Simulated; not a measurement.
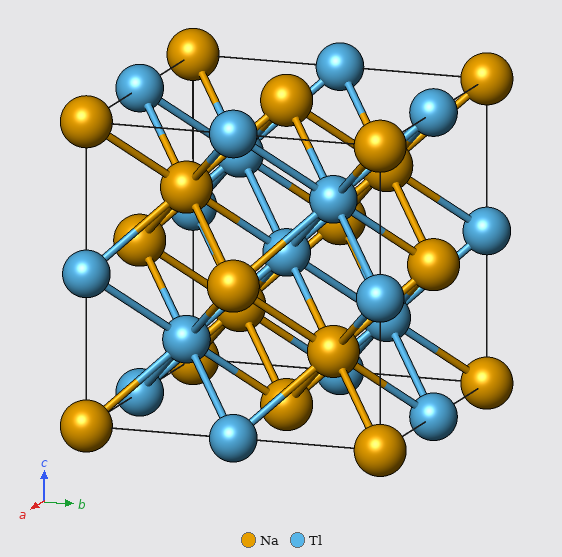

View slightly off an axis, drawn as a ball-and-stick model. One conventional unit cell is framed, with atoms on its boundary repeated. Cell: a = 7.68 Å, b = 7.68 Å, c = 7.68 Å, α = 90.00°, β = 90.00°, γ = 90.00°.

Starting structure: a structure as deposited in the Crystallography Open Database. Earlier steps of the study may have refined or changed the cell and positions. The program was used for an electronic-structure calculation on it.

Q: In words:

A: The formula is NaTl. Space group: Fd-3m (No. 227). Lattice: face-centred cubic. Counting shared atoms by their share gives 8 Na, 8 Tl, or 16 atoms. About every Na there are four Na and four Tl in a cubic arrangement (about 3.3 Å to Na, 3.3 Å to Tl). The coordination shell of Tl holds four Na and four Tl in a cubic arrangement (about 3.3 Å to Na, 3.3 Å to Tl). The bonds build a three-dimensional framework.

Theory: DFT r2SCAN, scalar-relativistic, plane waves, PAW. Numerical settings: a kinetic-energy cutoff of 500 eV, k-points about 0.14 Å⁻¹ apart, Gaussian smearing of 0.1 eV, no spin polarisation.

Q: What is the electronic character?

A: No gap: in this calculation bands cross the Fermi level.

Q: How are the electrons shared out in a Bader analysis?

A: Na +0.78 e; Tl -0.78 e.

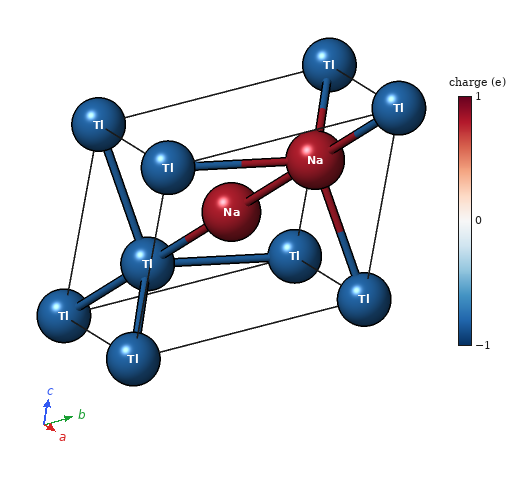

The atoms coloured by those charges. The run's cell of 4 atoms is drawn, so axes and origin can differ from the first picture.

Q: Is the structure in equilibrium?

A: No. All forces vanish to within 0.01 eV/Å. The pressure is -1.5 GPa, so the cell would contract.

The r2SCAN single point behind this (4 atoms in its input) took 69 s on one thread of Arm Neoverse V2. The command was `dft run input.yaml --threads 1 --pin off --max-ram 2560MiB --backend cpu --events-out ev --progress --plain --runs-dir out`. The host was shared with other jobs. The program was a development build.
